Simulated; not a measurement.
## Geometry relaxation, with input and output: Ti15Al16Cr (part 5 of 5)

Ti15Al16Cr (defect cell, 32 atoms in the cell); DFT PBE, scalar-relativistic, plane waves, PAW, spin-polarised; cutoff 420 eV, 4×4×4 k-mesh, Gaussian smearing of 0.1 eV, collinear spins. The structure derives from a Materials Project entry. It belongs to a series of runs on one base structure; here: Cr on a Ti site (d), charge +0, atoms relaxed at the host's cell.

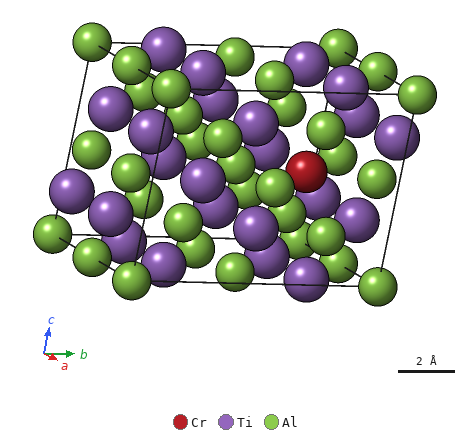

Figure 1. The geometry at step 4 of the log (spheres-only view of the cell of the calculation, seen slightly off an axis).

Trajectory as extended XYZ, continued:
```
32
Lattice="0.0000 0.0000 8.1565 -5.6433 5.6433 4.0783 -5.6433 -5.6433 4.0783" Properties=species:S:1:pos:R:3:forces:R:3 step=3 energy=-49484.89142
Cr   -7.0541    1.4108   10.1957    0.0000   0.0000   0.0000
Ti   -7.0541    1.4108    6.1174    0.0000   0.0000   0.0000
Ti   -4.2360   -1.4072    6.1174    0.0039  -0.0039   0.0000
Ti   -4.2289   -1.4144   10.1957   -0.0039   0.0039   0.0000
Ti   -4.2611    1.4108    6.1174   -0.0011   0.0000   0.0000
Ti   -4.2991    1.4108   10.1957    0.0034   0.0000   0.0000
Ti   -4.2360    4.2289    6.1174    0.0039   0.0039   0.0000
Ti   -4.2289    4.2360   10.1957   -0.0039  -0.0039   0.0000
Ti   -1.4108   -1.4774    6.1174    0.0000   0.0034   0.0000
Ti   -1.4108   -1.4394    2.0391    0.0000  -0.0011   0.0000
Ti   -1.4108    1.4108    6.1174    0.0000   0.0000   0.0000
Ti   -1.4108    1.4108    2.0391    0.0000   0.0000   0.0000
Ti   -7.0541   -1.3442   10.1957    0.0000  -0.0034   0.0000
Ti   -7.0541   -1.3822    6.1174    0.0000   0.0011   0.0000
Ti   -4.1659   -4.2325    6.1174   -0.0034   0.0000   0.0000
Ti   -4.2039   -4.2325   10.1957    0.0011   0.0000   0.0000
Al   -5.6642    0.0209    8.1749    0.0021  -0.0021  -0.0026
Al   -5.6642    0.0209    4.0599    0.0021  -0.0021   0.0026
Al   -2.8008   -2.8425    4.0966   -0.0021   0.0021  -0.0026
Al   -2.8008   -2.8425    8.1382   -0.0021   0.0021   0.0026
Al   -2.8216    0.0000    4.0783   -0.0015  -0.0015   0.0000
Al   -2.8216    0.0000    8.1565   -0.0015  -0.0015   0.0000
Al   -2.8216    2.8216    4.0783   -0.0015   0.0015   0.0000
Al   -2.8216    2.8216    8.1565   -0.0015   0.0015   0.0000
Al   -5.6642    2.8008    8.1749    0.0021   0.0021  -0.0026
Al   -5.6642    2.8008    4.0599    0.0021   0.0021   0.0026
Al   -5.6433   -5.6433    8.1565    0.0015  -0.0015   0.0000
Al   -5.6433   -5.6433    4.0783    0.0015  -0.0015   0.0000
Al   -5.6433   -2.8217    8.1565    0.0015   0.0015   0.0000
Al   -5.6433   -2.8217    4.0783    0.0015   0.0015   0.0000
Al   -8.4440    0.0209    8.1749   -0.0021  -0.0021  -0.0026
Al   -8.4440    0.0209   12.2165   -0.0021  -0.0021   0.0026
32
Lattice="0.0000 0.0000 8.1565 -5.6433 5.6433 4.0783 -5.6433 -5.6433 4.0783" Properties=species:S:1:pos:R:3:forces:R:3 step=4 energy=-49484.89142
Cr   -7.0541    1.4108   10.1957    0.0000   0.0000   0.0000
Ti   -7.0541    1.4108    6.1174    0.0000   0.0000   0.0000
Ti   -4.2360   -1.4072    6.1174    0.0040  -0.0040   0.0000
Ti   -4.2289   -1.4144   10.1957   -0.0040   0.0040   0.0000
Ti   -4.2611    1.4108    6.1174   -0.0011   0.0000   0.0000
Ti   -4.2991    1.4108   10.1957    0.0036   0.0000   0.0000
Ti   -4.2360    4.2289    6.1174    0.0040   0.0040   0.0000
Ti   -4.2289    4.2360   10.1957   -0.0040  -0.0040   0.0000
Ti   -1.4108   -1.4774    6.1174    0.0000   0.0036   0.0000
Ti   -1.4108   -1.4394    2.0391    0.0000  -0.0011   0.0000
Ti   -1.4108    1.4108    6.1174    0.0000   0.0000   0.0000
Ti   -1.4108    1.4108    2.0391    0.0000   0.0000   0.0000
Ti   -7.0541   -1.3442   10.1957    0.0000  -0.0036   0.0000
Ti   -7.0541   -1.3822    6.1174    0.0000   0.0011   0.0000
Ti   -4.1659   -4.2325    6.1174   -0.0036   0.0000   0.0000
Ti   -4.2039   -4.2325   10.1957    0.0011   0.0000   0.0000
Al   -5.6642    0.0209    8.1749    0.0022  -0.0022  -0.0027
Al   -5.6642    0.0209    4.0599    0.0022  -0.0022   0.0027
Al   -2.8008   -2.8425    4.0966   -0.0022   0.0022  -0.0027
Al   -2.8008   -2.8425    8.1382   -0.0022   0.0022   0.0027
Al   -2.8216    0.0000    4.0783   -0.0016  -0.0016   0.0000
Al   -2.8216    0.0000    8.1565   -0.0016  -0.0016   0.0000
Al   -2.8216    2.8216    4.0783   -0.0016   0.0016   0.0000
Al   -2.8216    2.8216    8.1565   -0.0016   0.0016   0.0000
Al   -5.6642    2.8008    8.1749    0.0022   0.0022  -0.0027
Al   -5.6642    2.8008    4.0599    0.0022   0.0022   0.0027
Al   -5.6433   -5.6433    8.1565    0.0016  -0.0016   0.0000
Al   -5.6433   -5.6433    4.0783    0.0016  -0.0016   0.0000
Al   -5.6433   -2.8217    8.1565    0.0016   0.0016   0.0000
Al   -5.6433   -2.8217    4.0783    0.0016   0.0016   0.0000
Al   -8.4440    0.0209    8.1749   -0.0022  -0.0022  -0.0027
Al   -8.4440    0.0209   12.2165   -0.0022  -0.0022   0.0027
```

Key numbers:

| quantity | value |
| --- | --- |
| outcome | converged |
| electrons treated | 242 |
| free energy | −49484.8914 eV |
| Fermi energy | 10.920 eV |
| gap on the k-point mesh | none (metallic) |
| net moment of the cell | 0.29 μB |
| integrated absolute moment | 2.38 μB |
| final volume | 519.52 Å³ |
| largest force (length of the vector) at the end | 0.006 eV/Å |
| hardware | 4 threads of Arm Neoverse V1, 24 GiB of memory available, shared host |
| wall time | 9.9 min (CPU time 39 min) |
| peak memory | 3 GiB |
